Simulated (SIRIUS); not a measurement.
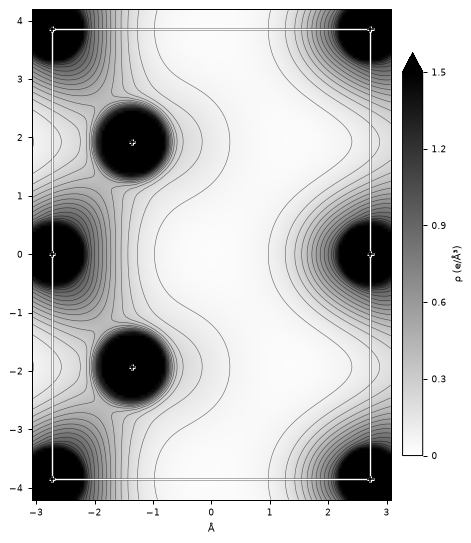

The electron density on a plane through atoms (crosses mark nuclei in the plane).

Theory: Kohn-Sham DFT of a periodic cell, PBEsol, all-electron FP-LAPW (SIRIUS 7.12.0).

Candidates:
A. AlP, a = 5.45 Å, b = 5.45 Å, c = 5.45 Å, α = 90.00°, β = 90.00°, γ = 90.00°. Space group F-43m.
B. AgRh, a = 2.78 Å, b = 2.78 Å, c = 4.81 Å, α = 90.00°, β = 90.00°, γ = 120.00°. Space group P1; a cell that goes back to a database of computed crystals (as listed there, or changed since), not necessarily the ambient phase; not relaxed (largest force 0.4 eV/Å).
C. SnSe, a = 6.02 Å, b = 6.02 Å, c = 6.02 Å, α = 90.00°, β = 90.00°, γ = 90.00°. Space group Fm-3m.

Question: Which system is this?

Answer: Candidate A: AlP on the (011) plane of the conventional cell, which holds P and Al. Al–P (2.36 Å): ρ is about 0.52 e/Å³ halfway.

Timing: 3 timed runs behind this (PBEsol single point; inputs of 2 atoms) took 30 s to 3.9 min of wall time each, on one thread of Arm Neoverse V2 or Intel Xeon Platinum 8488C (Sapphire Rapids). The hosts were shared, so the times are rough.
